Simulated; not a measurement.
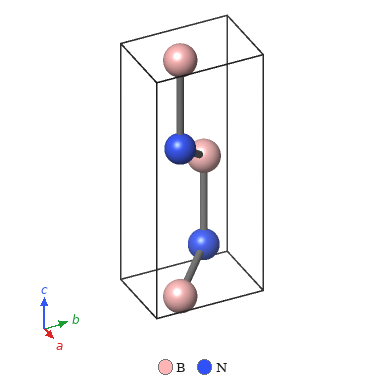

System: BN, space group P6_3mc (No. 186). The picture shows the cell.

Starting cell:
```
CELL_PARAMETERS angstrom
2.54397 0.00000 0.00000
-1.27198 2.20314 0.00000
0.00000 0.00000 4.20774
ATOMIC_POSITIONS crystal
B 0.66667 0.33333 0.99980
B 0.33333 0.66667 0.49980
N 0.66667 0.33333 0.62520
N 0.33333 0.66667 0.12520
```

Displacement pattern for amplitude 1 (x, y, z for each atom, in the order of the cell):
```json
{"atom": "B1", "x": "0.94", "y": "0.00", "z": "0.00"}
{"atom": "B2", "x": "-0.94", "y": "0.00", "z": "0.00"}
{"atom": "N3", "x": "-1.00", "y": "0.00", "z": "0.00"}
{"atom": "N4", "x": "1.00", "y": "0.00", "z": "0.00"}
```

Computed with an electronic-structure code: a normal mode of the cell frozen into a crystal at growing amplitude, by plane-wave density functional theory with PAW datasets, free energies less that of the undisturbed cell; scalar-relativistic. Level: r2SCAN, no spin polarisation.

```json
{"setting": "wave cutoff", "value": "500 eV"}
{"setting": "k mesh", "value": "12×12×6"}
{"setting": "occupations", "value": "Gaussian"}
{"setting": "smearing width", "value": "0.05 eV"}
{"setting": "k shift", "value": "(0, 0, 0) (mesh steps)"}
{"setting": "start", "value": "relaxed"}
```

The points at mode amplitude −0.09, −0.03, 0.06 and 0.12 follow from computed ones by symmetry.

Predict the energy change and force along the mode against mode amplitude. The mode amplitude takes the values −0.120, −0.090, −0.060, −0.030, 0.000, 0.015, 0.030, 0.045, 0.060, 0.075, 0.090, 0.105, 0.120 Å.

The energy rises on both sides of the starting structure, which is therefore the lowest of these points. The energy change is 296.2 meV/cell at mode amplitude −0.120 Å and 296.2 meV/cell at 0.120 Å; the lowest computed point is at mode amplitude 0.000 Å (0.0 meV/cell). The force along the mode falls from 4.94 eV/Å at mode amplitude −0.120 Å to −4.94 eV/Å at 0.120 Å, and changes sign near 0.000 Å. The harmonic force constant k (E = k x²/2 near the start) is 41.1 eV/Å². The phonon wavenumber is 487 cm⁻¹.

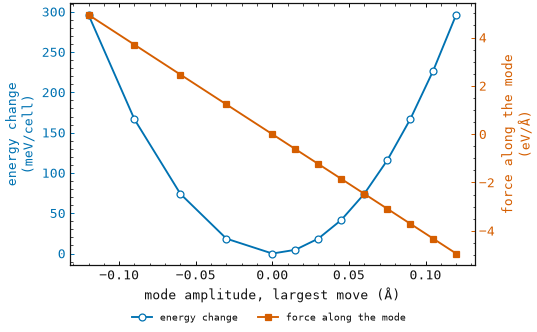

Time and hardware: 9 of the runs behind this (r2SCAN single point; inputs of 4 atoms) took 3.8 to 7.2 s of wall time each (median 4 s), on 1 to 2 threads of Arm Neoverse V2 or Intel Xeon 6975P-C (Granite Rapids). Launch command of the longest: `dft run input.yaml --threads 2 --pin off --max-ram 5120MiB --backend cpu --events-out ev --progress --plain --runs-dir out`. The hosts were shared with other jobs. The program was a development build.
